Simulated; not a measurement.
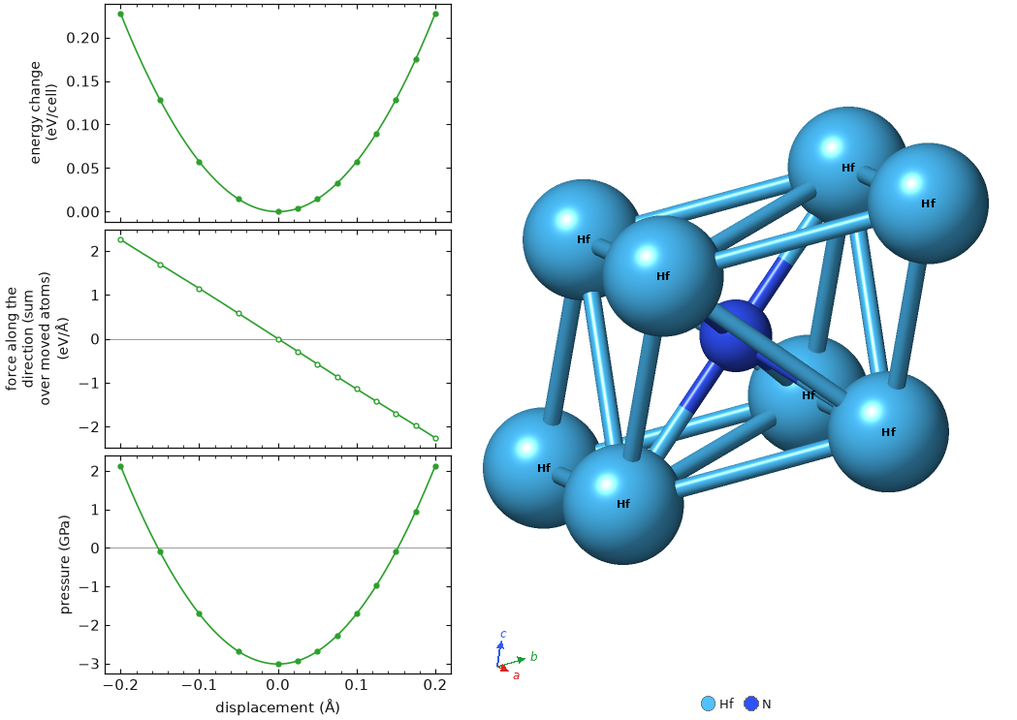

Calculation: all atoms of one element of a crystal moved along a line, all else fixed, by plane-wave density functional theory with PAW datasets, free energies less that of the undisturbed cell, pressure positive in compression; scalar-relativistic. Level: PBEsol, no spin polarisation.

| setting | value |
| --- | --- |
| wave cutoff | 420 eV |
| k mesh | 18×18×18 |
| occupations | Gaussian |
| smearing width | 0.15 eV |
| k shift | (0, 0, 0) (mesh steps) |
| start | as given |
| moved element | N |
| direction | (0, −0.7071, −0.7071) (Cartesian unit vector) |

Structure:
```
CELL_PARAMETERS angstrom
0.00000 2.25900 2.25900
2.25900 0.00000 2.25900
2.25900 2.25900 0.00000
ATOMIC_POSITIONS crystal
Hf 0.00000 0.00000 0.00000
N 0.50000 0.50000 0.50000
```

Energy change, force along the direction (sum over moved atoms) and pressure against displacement for HfN, space group Fm-3m (No. 225). The cell is drawn beside the plot.

The points at displacement −0.15, −0.05, 0.1 and 0.2 follow from computed ones by symmetry.

The energy rises on both sides of the starting structure, which is therefore the lowest of these points. The energy change is 0.2275 eV/cell at displacement −0.200 Å and 0.2275 eV/cell at 0.200 Å; the lowest computed point is at displacement 0.000 Å (0.0000 eV/cell), and no other minimum shows. The force along the direction (sum over moved atoms) falls from 2.26 eV/Å at displacement −0.200 Å to −2.26 eV/Å at 0.200 Å, and changes sign near 0.000 Å. The pressure goes from 2.129 GPa at displacement −0.200 Å to 2.129 GPa at 0.200 Å, not monotonically, with a low of −3.017 GPa at 0.000 Å, and changes sign near −0.152 Å and 0.152 Å. The harmonic force constant k (E = k x²/2 near the start) is 11.6 eV/Å².

Caveats: no spin polarisation, a magnetic state may lie lower; reference crystal is not relaxed.

Timing: 9 of the runs behind this (PBEsol single point; inputs of 2 atoms) took 2.9 to 61 s of wall time each (median 52 s), on one thread of Intel Xeon 6975P-C (Granite Rapids) or Intel Xeon Platinum 8259CL (Skylake/Cascade Lake). Launch command: `dft run input.yaml --threads 1 --pin off --max-ram 2560MiB --backend cpu --events-out ev --progress --plain --runs-dir out`. The hosts were shared, and the program was a development build.
